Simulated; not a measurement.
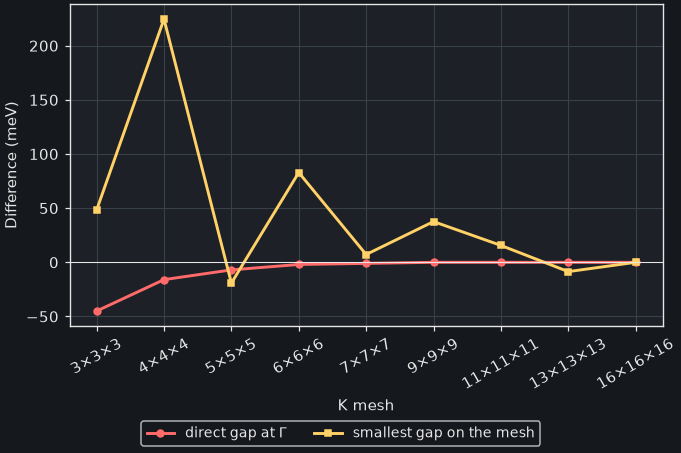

Gaps of zincblende BAs, space group F-43m (No. 216), 2 atoms in the primitive cell (cubic a = 4.777 Å) as the k mesh is raised, all else fixed. The plot shows differences from the last run. Method: PBE, built-in PAW, no spin polarisation, no spin-orbit coupling, 420 eV cutoff, Gaussian smearing of 0.1 eV.

**Which k mesh is enough for 10 meV?**

The direct gap at Γ starts −45 meV from the last run and stays within 10 meV of it from 5×5×5 on. The smallest gap on the mesh also hangs on how near the points fall to the band edges: over the last three meshes it lies between 1.189 and 1.213 eV, so it isn't settled to 10 meV.

| k mesh | direct gap at Γ (eV) | smallest gap on the mesh (eV) |
| --- | --- | --- |
| 3×3×3 | 3.236 | 1.246 |
| 4×4×4 | 3.265 | 1.422 |
| 5×5×5 | 3.274 | 1.178 |
| 6×6×6 | 3.279 | 1.280 |
| 7×7×7 | 3.280 | 1.205 |
| 9×9×9 | 3.281 | 1.235 |
| 11×11×11 | 3.281 | 1.213 |
| 13×13×13 | 3.281 | 1.189 |
| 16×16×16 | 3.281 | 1.198 |

Spin-orbit coupling is left out, which matters for As. LDA, GGA and most meta-GGA functionals understate gaps.

Cost: 9 timed runs behind this took 0.85 to 4.3 s of wall time each (median 1.3 s), on 2 threads of Intel Xeon at 2.5 GHz (Skylake/Cascade Lake). Launch command: `dft run input.yaml --threads 2 --pin off --max-ram 5632MiB --backend cpu --events-out ev --progress --plain --runs-dir out`. The hosts were shared, and the program was a development build.
